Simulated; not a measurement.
System: cubic perovskite-type KMgF₃, space group Pm-3m, 5 atoms in the cell.

Space group Pm-3m (No. 221). a = 3.986 Å, b = 3.986 Å, c = 3.986 Å, α = 90.00°, β = 90.00°, γ = 90.00°
| atom | site | symmetry | x | y | z |
| --- | --- | --- | --- | --- | --- |
| K | 1b | m-3m | 0.5000 | 0.5000 | 0.5000 |
| Mg | 1a | m-3m | 0.0000 | 0.0000 | 0.0000 |
| F | 3d | 4/mm.m | 0.0000 | 0.0000 | 0.5000 |

Method: LDA, built-in PAW, no spin polarisation, no spin-orbit coupling, 7×7×7 k mesh, 420 eV cutoff, Fermi-Dirac smearing of 0.05 eV.

What does the calculation give for the electronic structure? The path is Γ–X–M–Γ–R–X|M–R.

The bands leave a gap. The gap along this path is 6.98 eV and indirect, from the valence-band top at R to the conduction-band bottom at Γ; the smallest direct gap is 7.31 eV, at Γ. At M the top valence band lies only 0.02 eV lower. Three bands meet at the valence-band top at R: it is triply degenerate (spin aside). The top valence band spans 0.6 eV and the lowest conduction band 3.7 eV. The direct gaps are 10.34 eV at X, 10.20 eV at R and 10.72 eV at M.

The PAW data sets were made with another functional. LDA, GGA and most meta-GGA functionals understate gaps. The cell is at −4 GPa in this functional.

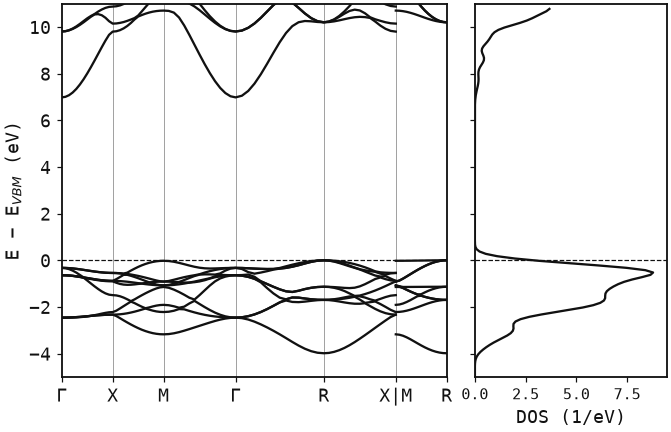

Band structure and density of states. Energies are counted from the top of the valence band. The DOS curve is built from the levels of the k mesh with Gaussians 0.55 eV wide, which also blur the band edges; ripples of that width can come from the mesh.

Cost: a run of the LDA band structure behind this (5 atoms in its input) took 4.5 s (wall time) on 2 threads of Intel Xeon at 2.7 GHz, with a peak memory of 0.37 GiB. The command was `dft run input.yaml --threads 2 --pin off --max-ram 5632MiB --backend cpu --events-out ev --progress --plain --runs-dir out`. The host was shared, so the time is rough. The program was a development build.
